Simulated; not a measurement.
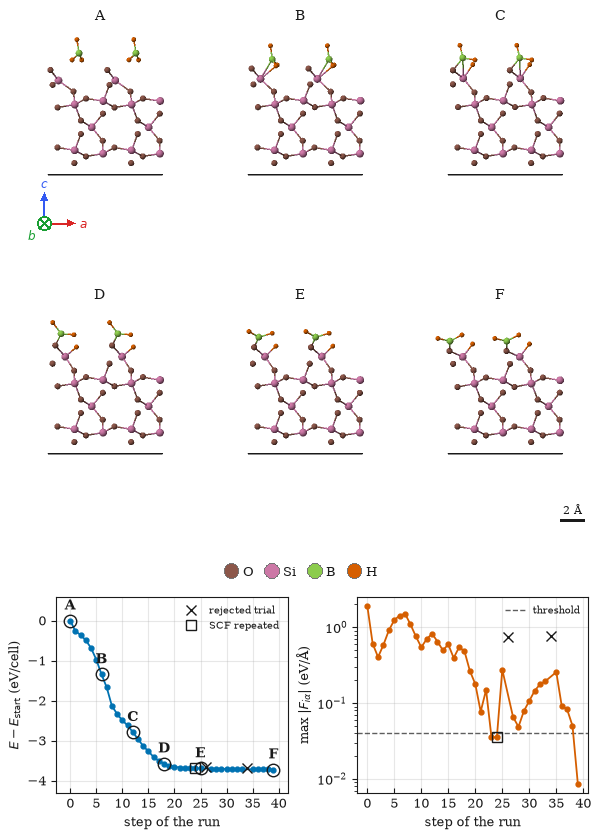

Frames of a constrained relaxation of a slab of composition Si6BH3O12 (cut from the P3_221 phase), marked on the history of the run. The picture is a ball-and-stick view of the 2 × 1 repeat of the cell, outlined in the plane, without the vacuum (origin shifted), seen along the b axis.

Case: 1 BH3 a cell, upright, over a hollow Si-O-O site. The slab is the (1 0 0) face of SiO2 with BH3 on it. 9 atoms are held fixed.

All numbers below come from an electronic-structure code, DFT PBE+D3(BJ), scalar-relativistic, plane waves, PAW. Settings: plane-wave cutoff 420 eV; k-point mesh 3 × 3 × 1; occupations gaussian; smearing width 0.05 eV; no spin polarisation; dipole correction; atoms relaxed in a fixed cell; force threshold 0.04 eV/Å; at most 100 steps.

Q: What happens along the run?

A: The energy falls by 3.722 eV per cell of the calculation in 36 accepted moves (39 points after the start). Largest force component left free by the constraints: 1.9 eV/Å at the start, 0.0085 eV/Å at the end. The line search rejected the trial steps at points 26, 34 of the run, counted from 0. 1 step only repeated the SCF at the same geometry. The forces were under the threshold at step 23 (counted from 0), but the run went on from there. The atom that moves furthest is an H atom (3.87 Å at 64° to the normal (−c side)). Largest moves by element: H 3.87 Å, B 2.64 Å, Si 0.55 Å, O 0.32 Å. The lattice vectors keep their values. Near-neighbour distances that change, for instance: B–H 1.190 → 3.266 Å, B–O 2.942 → 1.362 Å, H–Si 2.756 → 1.472 Å, O–Si 1.522 → 1.655 Å. New near contacts form: B–O (2.94 → 1.36 Å), H–Si (2.76 → 1.47 Å). Near contacts open: B–H (1.19 → 3.27 Å). Among the angles between lasting bonds that change: O–Si–O 127.2° → 105.4°, Si–O–Si 126.4° → 145.3°, O–Si–O 125.6° → 110.3°. From step 0 to 6: the B atom moves most (0.90 Å), energy −1.344 eV per cell of the calculation. From step 6 to 12: an H atom moves most (1.04 Å), energy −1.444 eV per cell of the calculation. From step 12 to 18: an H atom moves most (1.06 Å), energy −0.784 eV per cell of the calculation. From step 18 to 25: an H atom moves most (1.16 Å), energy −0.121 eV per cell of the calculation. From step 25 to 39: an H atom moves most (1.13 Å), energy −28.4 meV per cell of the calculation.

| step | E − E(0), meV/atom | largest force component, eV/Å | note |
| --- | --- | --- | --- |
| 0 | 0.00 | 1.9275 |  |
| 1 | -12.12 | 0.6083 |  |
| 2 | -16.35 | 0.4044 |  |
| 3 | -22.49 | 0.5885 |  |
| 4 | -31.27 | 0.9117 |  |
| 5 | -44.41 | 1.2458 |  |
| 6 | -61.08 | 1.4291 |  |
| 7 | -76.00 | 1.5058 |  |
| 8 | -97.09 | 1.0918 |  |
| 9 | -106.06 | 0.7581 |  |
| 10 | -113.46 | 0.5472 |  |
| 12 | -126.73 | 0.8238 |  |
| 13 | -134.54 | 0.6491 |  |
| 15 | -148.55 | 0.5937 |  |
| 16 | -155.00 | 0.3944 |  |
| 18 | -162.36 | 0.4835 |  |
| 19 | -164.77 | 0.2661 |  |
| 21 | -166.90 | 0.0773 |  |
| 22 | -167.34 | 0.1495 |  |
| 24 | -167.81 | 0.0355 | same geometry, SCF repeated |
| 25 | -167.87 | 0.2764 |  |
| 27 | -168.27 | 0.0654 |  |
| 28 | -168.36 | 0.0488 |  |
| 30 | -168.48 | 0.1069 |  |
| 31 | -168.58 | 0.1457 |  |
| 33 | -168.82 | 0.1952 |  |
| 34 | -166.98 | 0.7569 | rejected |
| 36 | -169.10 | 0.0927 |  |
| 37 | -169.14 | 0.0828 |  |
| 39 | -169.16 | 0.0085 |  |

Limits of the set-up: the periodic images lie only 4.9 Å apart, so the values are limited by the cell's size.

Timing: the PBE+D3(BJ) relaxation behind this (22 atoms in its input) took 14 min of wall time on 2 threads of Arm Neoverse V1, with a peak memory of 1 GiB. Command: `dft run input.yaml --threads 2 --pin off --max-ram 5120MiB --backend cpu --events-out ev --progress --plain --runs-dir out`. The host was shared, so the time is rough. The program was a development build.
